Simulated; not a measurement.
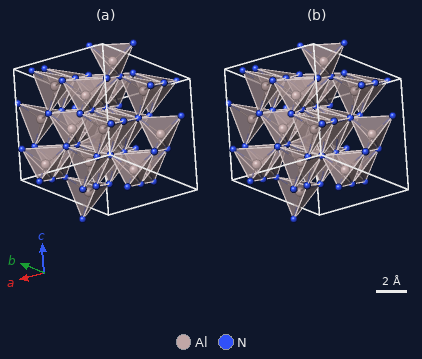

The structure of a defect cell of composition Al24N25 (cell charge −1) before (left) and after (right) a relaxation, at one scale.

Style: polyhedral. Shown: the cell of the calculation (origin shifted), from a free direction.

Case: N interstitial, charge -1, atoms relaxed at the host's cell.

The calculation used DFT PBE, scalar-relativistic, plane waves, PAW. Settings: plane-wave cutoff 420 eV; k-point mesh 2 × 2 × 2; occupations gaussian; smearing width 0.01 eV; no spin polarisation; atoms relaxed in a fixed cell; force threshold 0.025 eV/Å; at most 45 steps.

> Describe what moved and what it gained.

The atom that moves furthest is an N atom (0.20 Å along [−1 −1 −1]). Largest moves by element: N 0.20 Å, Al 0.08 Å. The cell stays as it was. Near-neighbour distances that change, for instance: Al–N 1.983 → 1.842 Å, Al–N 1.951 → 2.003 Å, Al–N 1.884 → 1.845 Å, Al–N 1.901 → 1.924 Å. Bond angles that change, for instance: N–Al–N 67.4° → 75.6°, N–Al–N 171.7° → 179.4°, Al–N–Al 102.3° → 109.9°. Over 6 geometry steps the energy falls by 0.822 eV per cell of the calculation. The largest force component goes from 1.8 to 0.0031 eV/Å. Cost: 57 s on 4 threads of Arm Neoverse V1, with other jobs on the host, peak memory 1.7 GiB.

Limits of the set-up: the periodic images lie only 8.0 Å apart, so the values are limited by the cell's size; the cell is charged, on a uniform background, and energies carry no finite-size correction.
